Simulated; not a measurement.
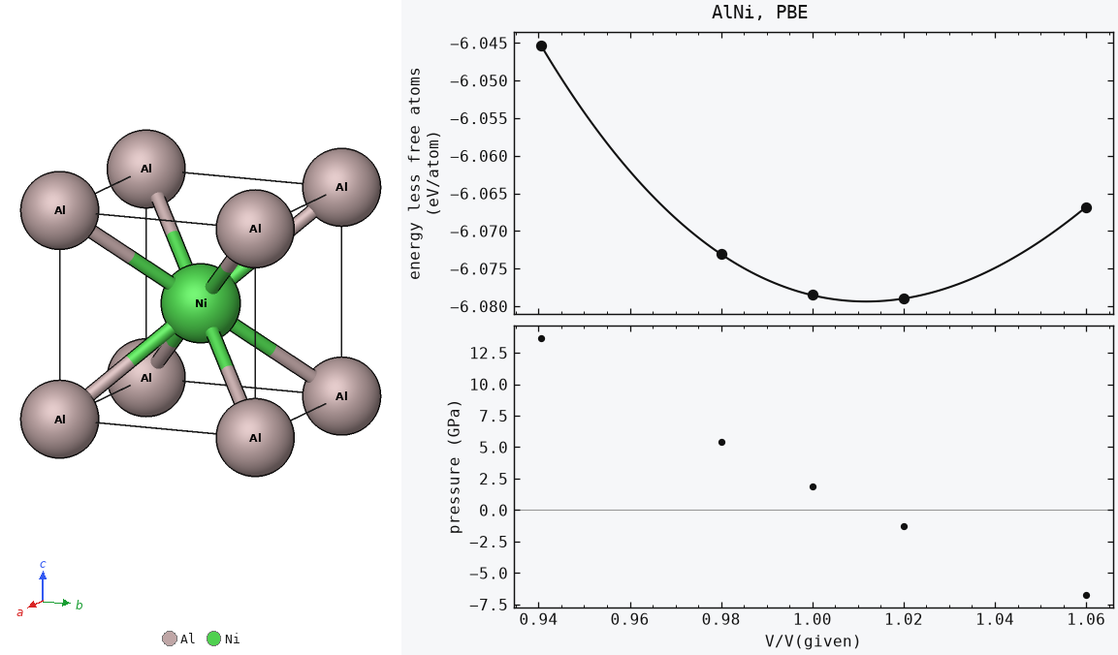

Method: periodic Kohn-Sham DFT of a crystal at fixed atoms, scaled to the stated factor times the given cell; pressure positive in compression, energy less spherical unpolarised free atoms. Level: PBE, collinear spin. The state reached is without moments.

method all-electron LAPW; relativity scalar; k mesh 13×13×13; occupations Fermi–Dirac; smearing width 0.05 eV; basis error target 0.5 (meV/atom); nucleus Gaussian.

Cell as given: a = 2.881 Å, b = 2.881 Å, c = 2.881 Å, α = 90.00°, β = 90.00°, γ = 90.00°; 2 atoms.

Caption: Energy less free atoms and pressure against V/V(given) for AlNi, space group Pm-3m (No. 221). The conventional cell is drawn beside the plot.

V(given) is 11.96 Å³/atom.

A third-order Birch–Murnaghan fit gives V0 = 12.10 Å³/atom, B0 = 159 GPa and B′ = 4.4. The energy less free atoms is −6.0453 eV/atom at V/V(given) 0.941 and −6.0668 eV/atom at 1.060; the lowest computed point is at V/V(given) 1.020 (−6.0790 eV/atom). The pressure falls from 13.7 GPa at V/V(given) 0.941 to −6.7 GPa at 1.060, and changes sign near 1.012.

Keep in mind: the moment on Ni can depend on the start.

Input of one of the runs behind the figure:
```
crystal:
  lattice:
    - [2.881, 0.0, 0.0]
    - [0.0, 2.881, 0.0]
    - [0.0, 0.0, 2.881]
  atoms:
    - { symbol: Al, position: [0.0, 0.0, 0.0] }
    - { symbol: Ni, position: [0.5, 0.5, 0.5], spin: 1.5 }
magnetization:
  spin_polarized: true
kpoints:
  mp_grid: { grid: [13, 13, 13] }
  band_path:
    path:
      - [0.0, 0.0, 0.0]
      - [0.0, 0.5, 0.0]
      - [0.5, 0.5, 0.0]
      - [0.0, 0.0, 0.0]
      - [0.5, 0.5, 0.5]
      - [0.0, 0.5, 0.0]
      - [0.5, 0.5, 0.5]
      - [0.5, 0.5, 0.0]
    npoints: 8
scf:
  occupations: { method: fermi_dirac, width: 0.05 }
hamiltonian:
  xc: pbe
  pseudopotentials: { kind: all_electron, lapw: { basis_error: 0.0005 } }
output:
  forces: true
  stress: true
  eigenvalues: true
  fatbands: true
  populations: true
  dos: { projected: true, de: 0.2, e_range: [-14, 8] }
```

Timing: 5 timed runs behind this (inputs of 2 atoms) took 26 to 37 s of wall time each (median 27 s), on one thread (processor not recorded). The program was a development build.
